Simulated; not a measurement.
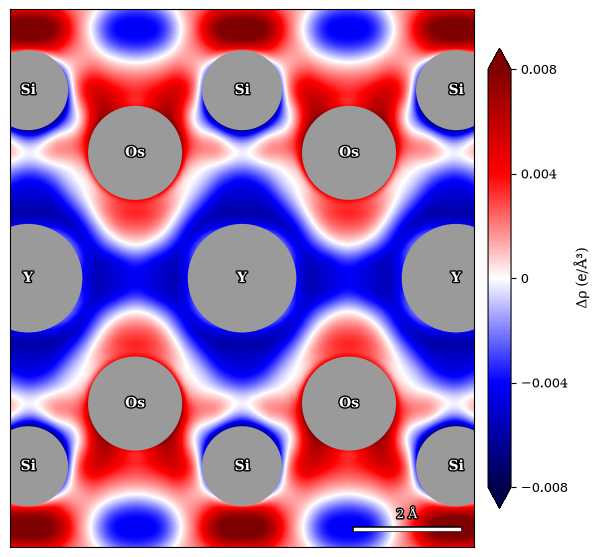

YSi2Os2: difference of two self-consistent densities at the same geometry, ρ(r2SCAN) − ρ(PBE), on the (010) plane of the conventional cell. Grey discs cover the cores, where the PAW densities can't be compared. Cores are masked to 1.0 Å (Y), 0.8 Å (Si) and 0.9 Å (Os).

Space group I4/mmm. Spin-orbit coupling, left out here, splits and shifts the levels of such heavy elements, by tenths of an eV up to several eV.

Both runs: unnamed code, scalar-relativistic, plane waves and PAW, same cutoff, k-points and PAW files (made with PBE).

### How does the change of level move the electrons?

Against PBE, and outside the masked cores, the largest gain, 0.009 e/Å³, lies 1.2 Å from a silicon nucleus, and the largest loss lies at the edge of the masked core of Os.
- Bader charges are Y +1.71, Si +0.49 and Os −1.35 e with PBE and Y +1.79, Si +0.57 and Os −1.47 e with r2SCAN. Among metals such charges hang on how the charge between the atoms is shared out.
- At this volume the pressure is 3 GPa with PBE and 0 GPa with r2SCAN.

Run times: 68 s (r2SCAN) and 53 s (base cell), on 2 threads of Arm Neoverse N1, with other jobs on the host.
